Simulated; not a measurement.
Single-point calculation of SrSnO3

System: SrSnO3 (5 atoms in the cell).
Method: DFT revPBE, scalar-relativistic, plane waves, PAW (harder set), no spin polarisation.

The structure derives from a Materials Project entry. It belongs to a series of runs on one base structure; here: as before, with the keys of group spin set back to the reference's. Figures and captions count atoms from 1; the log counts them from 0 in places.

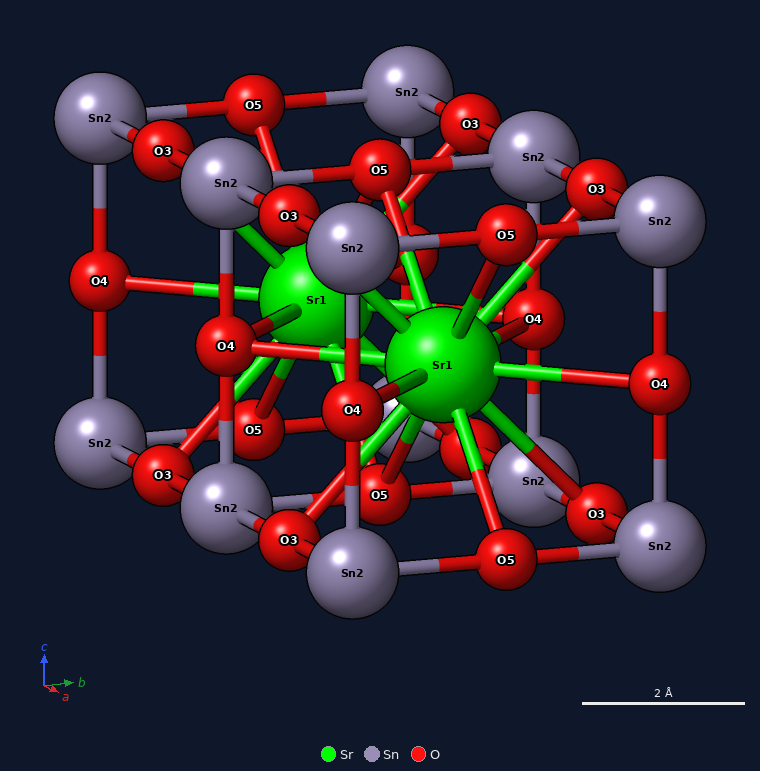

The structure as given in the input (ball-and-stick view of the cell of the calculation, repeated 2 × 1 × 1, seen slightly off an axis; atoms are numbered from 1 in the order of the input).

Results in brief

- outcome: converged
- space group (tolerance 0.01 Å): Pm-3m (221)
- electrons treated: 50
- free energy: −14990.2613 eV
- Fermi energy: 10.510 eV
- gap on the k-point mesh: 1.00 eV
- pressure: 1.87 GPa
- largest force (length of the vector): under 0.001 eV/Å
- hardware: 1 thread of an x86-64 CPU, shared host
- wall time: 12 s
- peak memory: 0.47 GiB

Input
```yaml
crystal:
  lattice:
    - [4.114859, 0.0, 0.0]
    - [0.0, 4.114859, 0.0]
    - [0.0, 0.0, 4.114859]
  atoms:
    - { symbol: Sr, position: [0.5, 0.5, 0.5] }
    - { symbol: Sn, position: [0.0, 0.0, 0.0] }
    - { symbol: O, position: [0.5, 0.0, 0.0] }
    - { symbol: O, position: [0.0, 0.0, 0.5] }
    - { symbol: O, position: [0.0, 0.5, 0.0] }
basis: {}
kpoints:
  mp_grid: { grid: [4, 4, 4] }
hamiltonian:
  xc: revpbe
  pseudopotentials: { kind: paw, source: dft }
scf:
  occupations: { method: gaussian, width: 0.1 }
  max_iter: 300
output:
  forces: true
  stress: true
  eigenvalues: true
```

Launched with:
```bash
dft run input.yaml --threads 1 --pin off --max-ram 1331MiB --backend cpu --events-out ev --progress --plain --runs-dir out
```

The program's output
```
Engine: dft, x86_64-unknown-linux-gnu
Pseudopotentials: kind: paw
Pseudopotential: Sr, paw, valence charge 10, recommended cutoff 350 eV (normal), Sr.paw
Pseudopotential: Sn, paw, valence charge 22, recommended cutoff 640 eV (normal), Sn.paw
Pseudopotential: O, paw, valence charge 6, recommended cutoff 930 eV (normal), O.paw
Functional definition: revPBE
  parameter kappa = 1.245
  parameter beta = 0.06672455060314922
  exchange = pbe_x(kappa = kappa, mu = beta*pi^2/3)
  correlation = pbe_c(beta = beta)
Crystal: 5 atoms, lattice volume = 69.673 Å³
Basis set: ecut = 930 eV, 4457 PW (Γ), exchange–correlation on 96×96×96 points (8 copies of the dense FFT grid, shifted against one another)
Bands: 30, of which v1, the nominal top of the filled ones, is band 25 counted from 1 (24 counted from 0)
Symmetry: 48 space group operations
Space group: Pm-3m (ITA 221), of the structure as read, at distance tolerance 4.1e-5 Å
k-points: 10 of 64
Non-local potential: Sr, projectors of the file, l = 0: 2, l = 1: 2, l = 2: 2, l = 3: 1
Non-local potential: Sn, projectors of the file, l = 0: 3, l = 1: 3, l = 2: 3, l = 3: 2
Non-local potential: O, projectors of the file, l = 0: 2, l = 1: 2, l = 2: 1
PAW form: soft (Blöchl's): semilocal exchange-correlation on the pseudo side does not see the compensation charge
PAW frozen core: Sr, regenerated for the run's functional, and the local potential with it (the file was generated under x = pbe(κ = 0.804, μ = 0.2195149727645171), c = pbe(β = 0.06672455060314922))
PAW frozen core: Sn, regenerated for the run's functional, and the local potential with it (the file was generated under x = pbe(κ = 0.804, μ = 0.2195149727645171), c = pbe(β = 0.06672455060314922))
PAW frozen core: O, regenerated for the run's functional, and the local potential with it (the file was generated under x = pbe(κ = 0.804, μ = 0.2195149727645171), c = pbe(β = 0.06672455060314922))
PAW one-centre angular grid: Sr, 194 points (default); XC on 64 Gauss nodes
PAW one-centre angular grid: Sn, 590 points (default); XC on 64 Gauss nodes
PAW one-centre angular grid: O, 110 points (default); XC on 64 Gauss nodes
Initial density: superposition of atomic densities (chi_scale 0.1, normalization cell, long waves kept (reshape's long-wave potential 0.00 eV rms))
Initial wavefunctions: pseudopotential atomic-orbital guess
Functional: x = revpbe(κ = 1.245, μ = 0.2195149727645171), c = pbe(β = 0.06672455060314922)
SCF iter   1: F=—  HF=-14990.808377 eV  |F-HF|=—  |Δ(HF+E_count)|=         —  Δρ=5.98e-2  dr2=1.93e0  ethr=3.10e-3  ⟨swp⟩=6.1  Hψ=1307  notcnv=0
preconditioner: auto → Resta (q_TF=auto, 2.582 Å⁻¹)  ε∞=3.7  [insulator: Δε(μ)=1.202 eV  Ē_g=17.102 eV  σ=0.100 eV  W_gap=1.00  n_scr=18 (ndim 8)  ℏωp=28.1 eV  f_vac=0.000  D(μ)=0.00/eV (n_scr^D=0)  ε∞_Penn≈3.7]
SCF iter   2: F=—  HF=-14990.363698 eV  |F-HF|=—  |Δ(HF+E_count)|=   4.45e-1  Δρ=3.05e-2  dr2=5.97e-1  ethr=3.10e-3  ⟨swp⟩=3.5  Hψ=552  notcnv=0  defer=10
SCF iter   3: F=—  HF=-14990.259347 eV  |F-HF|=—  |Δ(HF+E_count)|=   1.04e-1  Δρ=1.07e-2  dr2=4.90e-2  ethr=1.19e-3  ⟨swp⟩=3.1  Hψ=611  notcnv=0  defer=10
SCF iter   4: F=—  HF=-14990.259063 eV  |F-HF|=—  |Δ(HF+E_count)|=   2.84e-4  Δρ=3.56e-3  dr2=6.50e-3  ethr=9.81e-5  ⟨swp⟩=2.8  Hψ=605  notcnv=0  defer=10
SCF iter   5: F=—  HF=-14990.260729 eV  |F-HF|=—  |Δ(HF+E_count)|=   1.67e-3  Δρ=9.63e-4  dr2=3.30e-4  ethr=1.30e-5  ⟨swp⟩=2.2  Hψ=444  notcnv=0
automatic band count: iteration 5 solves 29 bands in place of 30: the levels show a gap, and the empty bands left out lie too high to hold charge; the band table lists the bands solved (type scf.n_extra_bands for more)
SCF iter   6: F=—  HF=-14990.261352 eV  |F-HF|=—  |Δ(HF+E_count)|=   6.23e-4  Δρ=2.08e-4  dr2=2.72e-5  ethr=6.60e-7  ⟨swp⟩=2.0  Hψ=492  notcnv=0
SCF iter   7: F=—  HF=-14990.261309 eV  |F-HF|=—  |Δ(HF+E_count)|=   4.23e-5  Δρ=4.24e-5  dr2=1.84e-6  ethr=5.43e-8  ⟨swp⟩=2.0  Hψ=494  notcnv=0
SCF iter   8: F=-14990.261312 eV  HF=-14990.261312 eV  |F-HF|=6.55e-8  |Δ(HF+E_count)|=   2.49e-6  Δρ=8.85e-6  dr2=4.17e-8  ethr=2.00e-10  ⟨swp⟩=6.4  Hψ=1623  notcnv=0
SCF 1 converged in 8 iterations: F = -14990.261312 eV  dr2 = 4.17e-8
  greatest PAW one-centre occupation: 0.999 electrons in one spin orbital (limit 2), on the Sn atom at site 1 (counted from 0), in its partial waves of l = 0
```

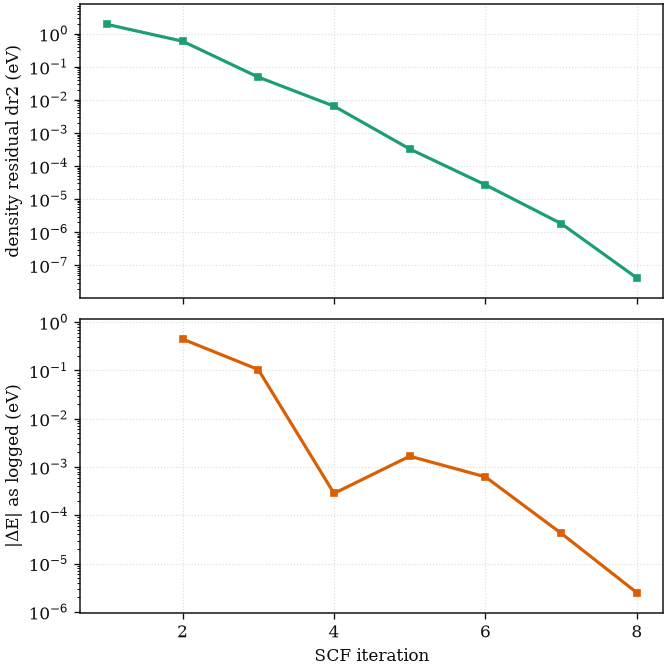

Convergence of the self-consistent field: density residual dr2 and size of the energy change against the SCF iteration. The residual falls at every step.

```
SCF converged after 8 iterations
Free energy (F): -14990.261312 eV
Harris-Foulkes:  -14990.261312 eV  (|F-HF|=6.55e-8)
Internal energy: -14990.261312 eV  (E = F + TS)
E sigma→0 (E₀):  -14990.261312 eV
Fermi energy:    10.510216 eV
--- Per-component energies (eV) ---
  E_band       = -756.955381
  E_kinetic    = 1800.032606
  E_local      = -7369.206355  (includes V_loc(G=0)·N_el)
  E_nonlocal   = 688.077480
  E_hartree    = 2816.348124
  E_xc         = -695.261791
  E_vxc        = -827.282065  (∫ρ·V_xc dr)
  E_paw        = -7457.256130  (= ΣΔE_a)
  E_vpaw       = -681.271501  (= ΣTr[D̂ρ^β])
  E_aug_tail   = -0.000026  (compensation charges beyond the density's cutoff)
  E_ewald      = -4772.819253
  E_core_change = -0.175966  (= ΣΔE_core)
  E_smearing   = -0.000000  (= −TS)
  E_closure    = 0.000000  (closes the sum)
  Σ components = -14990.261312   (vs F -14990.261312, Δ=0.00e0)
--- Forces (eV/Å), atoms counted from 1 ---
  atom   1  Sr    -0.00000000    -0.00000000    -0.00000000
  atom   2  Sn    -0.00000000     0.00000000    -0.00000000
  atom   3  O      0.00000000    -0.00000000     0.00000000
  atom   4  O      0.00000000    -0.00000000    -0.00000000
  atom   5  O      0.00000000    -0.00000000     0.00000000
  max |Σ_I F_I| component: 1.07e-29 eV/Å
--- Stress (GPa, compression-positive) ---
        1.865179       0.000000       0.000000
        0.000000       1.865179       0.000000
        0.000000       0.000000       1.865179
  P = ⅓ Tr σ = 1.8652 GPa (18.652 kbar)
--- Band table (eV; the first three rows and the last of 10) ---
  k-point 0: bands = ["-117.8219", "-73.6261", "-73.6261", "-73.6261", "-23.2500", "-10.7299", "-10.7299", "-9.9091", "-9.9091", "-9.9091", "-7.9583", "-5.2095", "-5.2095", "-5.2095", "-4.8969", "-4.8969", "5.2028", "5.2028", "5.2028", "8.9935", "8.9935", "8.9935", "9.1997", "9.1997", "9.1997", "11.0066", "15.3096", "15.3096", "15.9243"]
  k-point 1: bands = ["-117.8219", "-73.6261", "-73.6261", "-73.6261", "-23.2449", "-10.7282", "-10.5825", "-9.9186", "-9.9186", "-9.9088", "-7.8166", "-5.7923", "-5.1902", "-5.1902", "-4.8865", "-4.8856", "5.2766", "5.2766", "5.2891", "8.1628", "8.6694", "8.8496", "8.8496", "9.0682", "9.0682", "12.9343", "16.0108", "16.0655", "17.0606"]
  k-point 2: bands = ["-117.8219", "-73.6262", "-73.6261", "-73.6261", "-23.2397", "-10.7264", "-10.4322", "-9.9280", "-9.9280", "-9.9085", "-7.3925", "-6.6698", "-5.1709", "-5.1709", "-4.8761", "-4.8492", "5.3492", "5.3492", "5.4354", "7.4835", "8.3877", "8.7781", "8.7781", "8.8819", "8.8819", "15.0046", "16.7144", "16.8485", "17.4728"]
  k-point 9: bands = ["-117.8219", "-73.6262", "-73.6262", "-73.6262", "-23.2221", "-10.1570", "-10.1570", "-9.9483", "-9.9483", "-9.9483", "-6.6347", "-6.6347", "-6.6347", "-5.3256", "-5.3256", "-5.3256", "1.1854", "7.5963", "7.5963", "7.5963", "9.2768", "9.2768", "10.0026", "10.0026", "10.0026", "15.4503", "15.4503", "15.4503", "18.8513"]
```
